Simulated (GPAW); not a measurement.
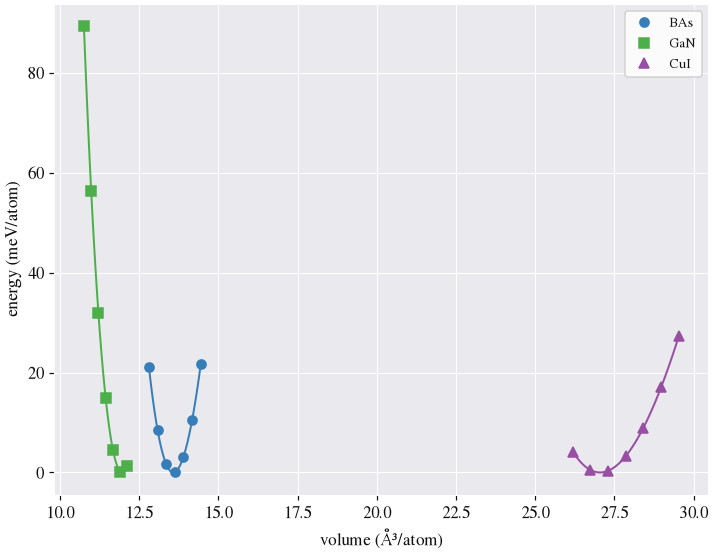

Energy against volume, with one curve for each compound, for BAs, CuI and GaN (all in space group F-43m (No. 216)).

Settings that differ: BAs: wave cutoff 800 eV, k mesh 8×8×8; GaN: wave cutoff 800 eV, k mesh 10×10×10; CuI: wave cutoff 600 eV, k mesh 6×6×6.

The fitted equilibrium volumes, smallest first, are GaN 11.967, BAs 13.579, CuI 27.047 Å³/atom. The fitted bulk moduli, smallest first, are CuI 45.9, BAs 140.1, GaN 190.7 GPa.

Method: PAW DFT in plane waves, on a grid or in atomic orbitals, no spin polarisation; energies at scaled volumes of the given cell, shape and fractions fixed, counted from the fit's minimum, third-order Birch-Murnaghan fit (GPAW 26.7.0). Level: PBE with D3(BJ).

occupations Fermi–Dirac; smearing width 0.05 eV; potentials GPAW PAW data sets (gpaw data 1.2.1).

Run times: 3 timed runs behind this (PBE+D3(BJ) equation of state; inputs of 2 atoms) took 63 to 98 s of wall time each, on one thread of Arm Neoverse V1 or Arm Neoverse V2. The hosts were shared with other jobs, which can slow a run.
